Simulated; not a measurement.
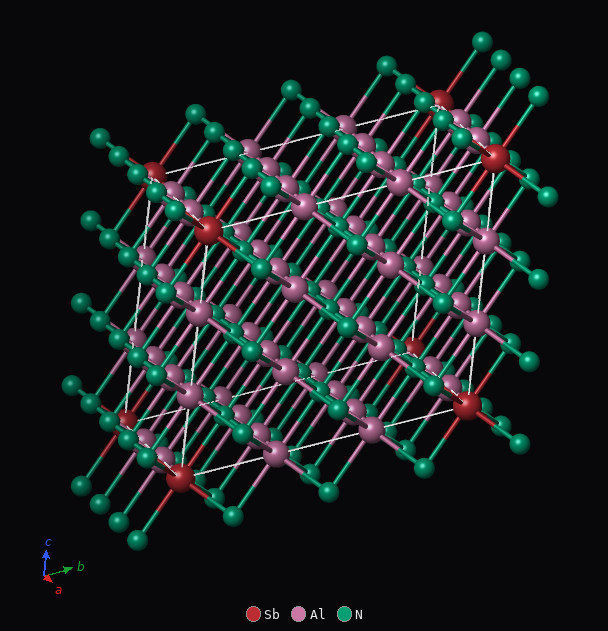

A ball-and-stick rendering, viewed slightly off an axis. The lines enclose the simulation cell; boundary atoms appear with their images. Some neighbours outside the box are added.

Sticks mark Al–N up to 2.48 Å, N–Sb up to 2.73 Å (cut-off distances).

The composition is Al26SbN27.

Q: What is the coordination of Al?

A: Six N in an octahedral arrangement. Some metal-metal contacts may not be counted.

Q: What does the coordination shell of Sb look like?

A: Each Sb has six N in an octahedral arrangement. Some metal-metal contacts may not be counted.

Q: Describe the bonded network.

A: The bonds build a three-dimensional framework.

The structure was taken from an entry, possibly a prediction, of the Crystallography Open Database, repeated into a supercell with a point defect put in. Earlier steps of the study may have refined or changed the cell and positions. The program was used for an electronic-structure calculation on it.

At this level of theory the cell isn't at rest (compressed, at 45 GPa and forces up to 4.7 eV/Å), so its distances can differ from those at equilibrium, the more so the softer the solid.

The run behind this (54 atoms in its input) needed 34 s of wall time on one thread of Intel Xeon Platinum 8375C (Ice Lake). Command: `dft run input.yaml --threads 1 --pin off --max-ram 3072MiB --backend cpu --events-out ev --progress --plain --runs-dir out`. The host was shared, and the program was a development build.
